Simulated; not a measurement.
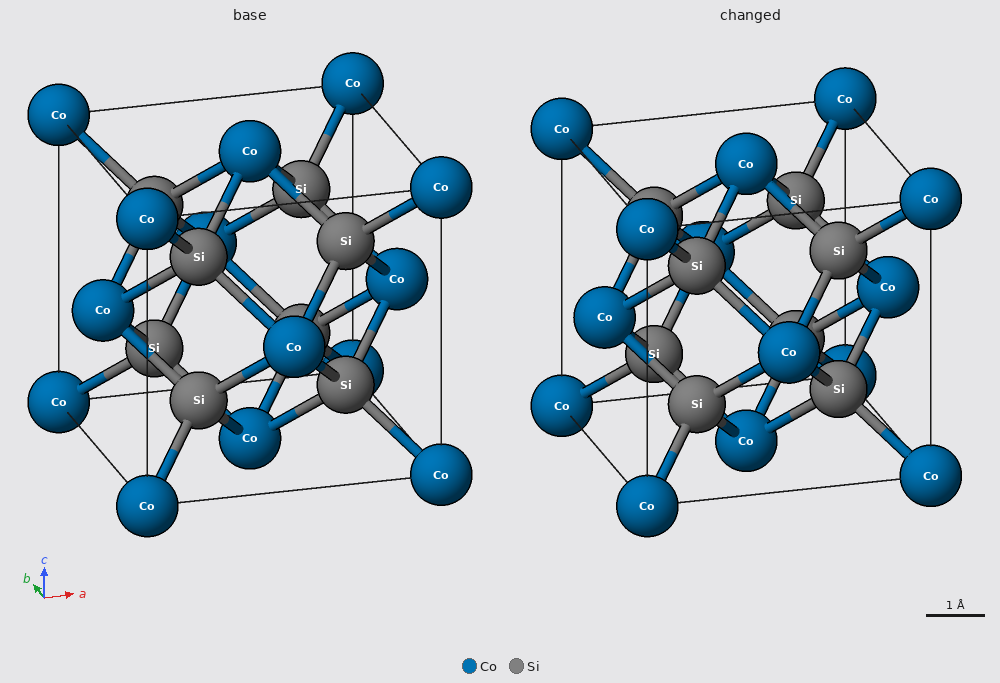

Left: crystalline CoSi2 (set up in Fm-3m). Right: the same structure after one change, at the same scale. The picture is a ball-and-stick view of the conventional cell (4 times the calculation's cell), seen from a free direction. Lengths and directions refer to the drawn axes.

Theory: DFT PBE, scalar-relativistic, plane waves, PAW. Settings: plane-wave cutoff 420 eV; k-point mesh 14 × 14 × 14; occupations gaussian; smearing width 0.1 eV; no spin polarisation.

The crystal is put under a hydrostatic pressure of 25 GPa. Cell and atoms are relaxed at that pressure.

Question: And its effect?

Answer: The volume changes by −10.3 %, with a = b = c 5.360 → 5.168 Å (−3.6 %). The atoms keep their places relative to the cell (all moves are under 0.005 Å). Some distances before and after: Co–Si 2.321 → 2.238 Å. The space group stays Fm-3m (No. 225). It costs 93.7 meV per atom. The pressure goes from 0.0 to 25.0 GPa.

Timing: of two of the runs behind this (inputs of 3 atoms), the shorter needed 20 s of wall time and the longer 23 s, on one thread of Intel Xeon Platinum 8488C (Sapphire Rapids), where recorded. Of these: PBE cell relaxation, 20 s. Some hosts were shared, so the times are rough. The program was a development build.
